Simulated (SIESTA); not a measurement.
## Energy of Na along an even scaling of the cell

System: Na (Im-3m, 1 atom in the cell).
Method: Kohn-Sham DFT of a periodic cell, PBE, PseudoDojo 0.4 standard, converted to PSML, no spin polarisation (SIESTA 5.4.2).

The 7 runs differ only in the geometry, by an even scaling of the cell at fixed fractional positions. The structure derives from an entry of the Crystallography Open Database.

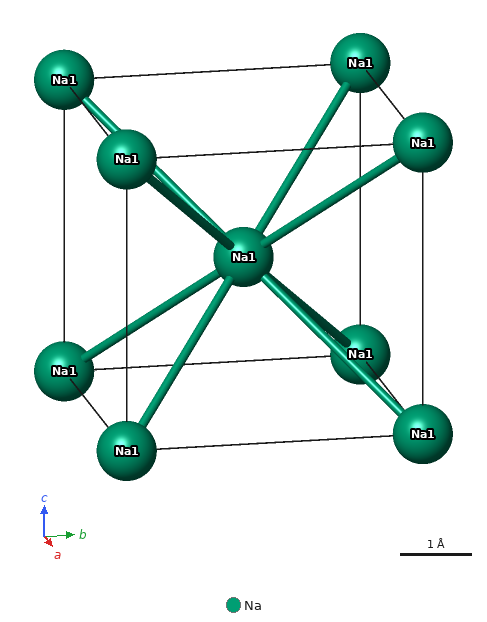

Figure 1. The structure of run 4 (ball-and-stick view of the cell 2 times as large as that of the calculation, set on its symmetry axes, seen slightly off an axis; atoms are numbered from 1 in the order of the input). An atom can appear more than once, as a periodic image.

## Input of run 4
```
SystemName                      Na
SystemLabel                     Na
NumberOfSpecies                 1
NumberOfAtoms                   1
%block ChemicalSpeciesLabel
  1  11 Na
%endblock ChemicalSpeciesLabel

LatticeConstant                 1.0 Ang
%block LatticeVectors
    -2.1410000000     2.1410000000     2.1410000000
     2.1410000000    -2.1410000000     2.1410000000
     2.1410000000     2.1410000000    -2.1410000000
%endblock LatticeVectors
AtomicCoordinatesFormat         Fractional
%block AtomicCoordinatesAndAtomicSpecies
     0.0000000000     0.0000000000     0.0000000000  1  Na
%endblock AtomicCoordinatesAndAtomicSpecies

%block kgrid.MonkhorstPack
    9   0   0  0.0
    0   9   0  0.0
    0   0   9  0.0
%endblock kgrid.MonkhorstPack
XC.Functional                   GGA
XC.Authors                      PBE
PAO.BasisSize                   DZP
PAO.EnergyShift                 0.003 Ry
Mesh.Cutoff                     800 Ry
OccupationFunction              FD
ElectronicTemperature           0.05 eV
MaxSCFIterations                120
SCF.MustConverge                false
SCF.Mixer.Method                Pulay
SCF.Mixer.Weight                0.25
SCF.Mixer.History               8
SCF.DM.Tolerance                5.0e-05
SCF.H.Tolerance                 1.0e-03 eV
WriteForces                     true
Charge.Mulliken                 end
Charge.Hirshfeld                end
Charge.Voronoi                  end
SaveRho                         true
SaveElectrostaticPotential      true
%block PAO.Basis
  Na 4
  n=2 0 2
    2.919 0.000
  n=3 0 2
    9.500 0.000
  n=2 1 2
    3.442 0.000
  n=3 1 1
    9.500
%endblock PAO.Basis
```

Command:
```bash
siesta < Na.fdf > Na.out 2>&1
```

Run 3 has the same physical settings and fractional positions; its lattice vectors (Å) are:
```
  -2.126630    2.126630    2.126630
   2.126630   -2.126630    2.126630
   2.126630    2.126630   -2.126630
```

## Results, with one run withheld

```csv
run,volume per atom (Å³),"free energy per atom, from the lowest run given (meV)",pressure (GPa)
1,36.901,0.32,0.15
2,37.686,0.00,−0.02
3,38.471,?,?
4,39.256,1.67,−0.32
5,40.041,3.54,−0.45
6,40.827,6.02,−0.57
7,41.612,9.07,−0.68
```

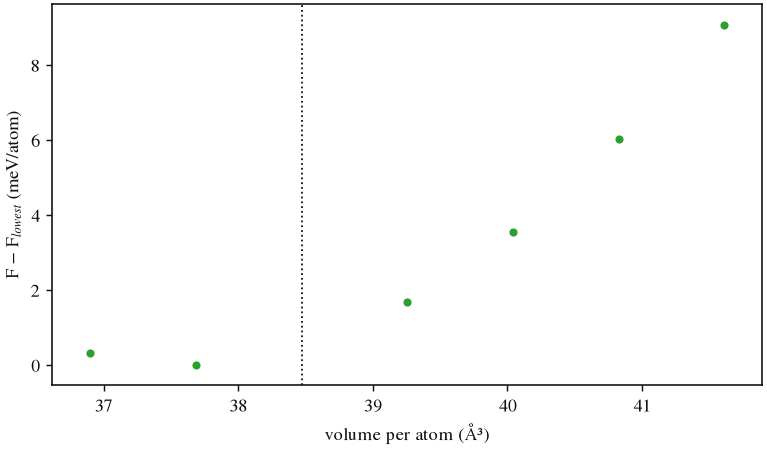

Figure 2. Free energy per atom of the runs given; the dotted line marks run 3.

Fit the runs given and predict run 3.

A cubic polynomial in V^(−2/3) (the Birch–Murnaghan form), fitted to the 6 runs given, misses them by under 0.01 meV per atom. With x = V^(−2/3) − 0.08647 Å⁻², it reads F = 1.8148 − 1393.3 x + 2.7045e+05 x² − 1.4013e+06 x³ (meV per atom). At run 3 it gives 0.47 meV per atom, and the run itself gives 0.47. The slope of the fit gives a pressure −dF/dV of −0.17 GPa there, and the run prints −0.17 GPa. The fit has its minimum at 37.600 Å³ per atom, where V d²F/dV² gives 7.8 GPa: the bulk modulus at this level, since symmetry fixes the shape and the positions.

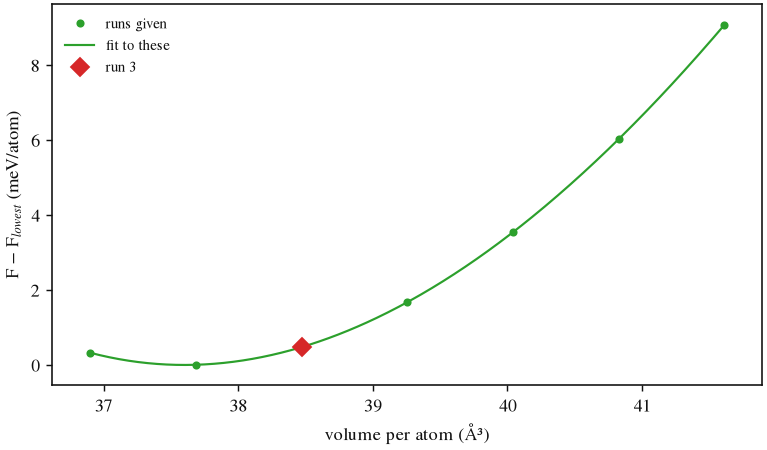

Figure 3. The fit and the withheld run.

## Some lines of the output (run 3)
```
[...]
outcell: Cell volume (Ang**3)        :     38.4712
stepf: Fermi-Dirac step function
siesta: Etot    =     -1243.729351
siesta: FreeEng =     -1243.732530
        iscf     Eharris(eV)        E_KS(eV)     FreeEng(eV)     dDmax    Ef(eV) dHmax(eV)
siesta: E_KS(eV) =            -1243.7451
siesta: E_KS - E_eggbox =     -1243.7451
siesta: Etot    =     -1243.745137
siesta: FreeEng =     -1243.748314
siesta:         Fermi =      -3.504123
siesta: Cell volume =         38.471230 Ang**3
    Orbital volume contribution        =           1.654854 eV
```

Notes: Points of doubt noted for this run: mulliken charges of long orbitals. With a small basis of atomic orbitals these values can differ much from converged plane-wave results.

Timing: 7 timed runs behind this (PBE single point) took 35 to 54 s of wall time each (median 46 s), on one thread of Intel Xeon at 2.5 GHz (Skylake/Cascade Lake). The hosts were shared, so the times are rough.
